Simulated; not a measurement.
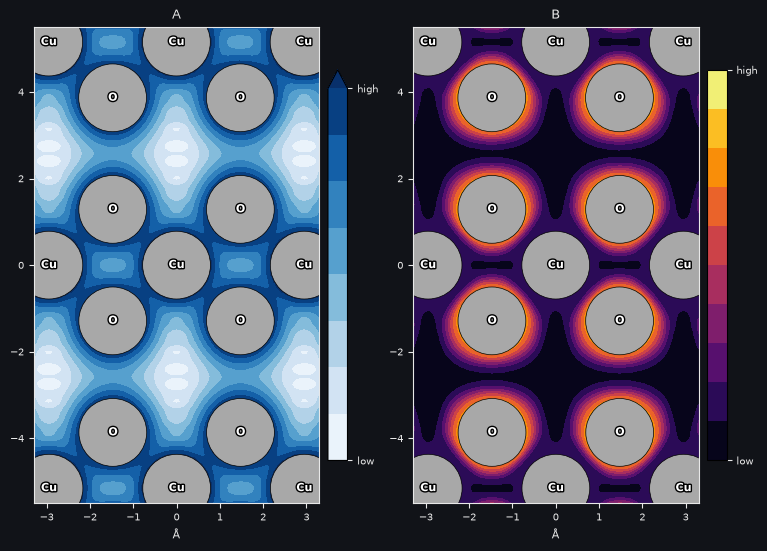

CuO: 2 fields on the (100) plane of the calculation cell, with unlabelled colour scales. Grey discs cover the atomic cores.

Space group Cccm (the run itself found C2); started from the CuO prototype; the program warned that a starting moment wasn't kept; spin-polarised, but the moments vanished.

Theory: DFT PBE, scalar-relativistic, plane waves, PAW.

```xyz
8
Lattice="2.0813 -2.0822 0.1624 2.0813 2.0822 0.1624 -0.8096 0.0000 10.2718" Properties=species:S:1:pos:R:3 pbc="T T T"
Cu    1.0406    1.0411    0.0812
Cu    0.8383   -1.0411    2.6491
O     1.9801   -0.0007    1.4463
O     1.7777    0.0007    4.0143
Cu    0.6359    1.0411    5.2171
Cu    0.4335   -1.0411    7.7850
O     1.5753   -0.0007    6.5822
O     1.3729    0.0007    9.1502
```

> The panels show electron localisation function and valence pseudo-density in some order. Assign them.

Panel A: valence pseudo-density. Panel B: electron localisation function. From the grid: Cu–O (1.96 Å): the density is about 0.64 e/Å³ at the midpoint; the ELF peaks at about 0.85 in the valence shell of O, 0.6 Å from its nucleus, and is about 0.20 at the midpoint; no shared electron pair shows on this line.

The PBE single point behind this (8 atoms in its input) needed 17 s of wall time on 4 threads of AMD EPYC 9R45 (Zen 5), with a peak memory of 1.2 GiB. The command was `dft run input.yaml --threads 4 --pin off --max-ram 7168MiB --backend cpu --events-out ev --progress --plain --runs-dir out`. The host was shared with other jobs. The program was a development build.
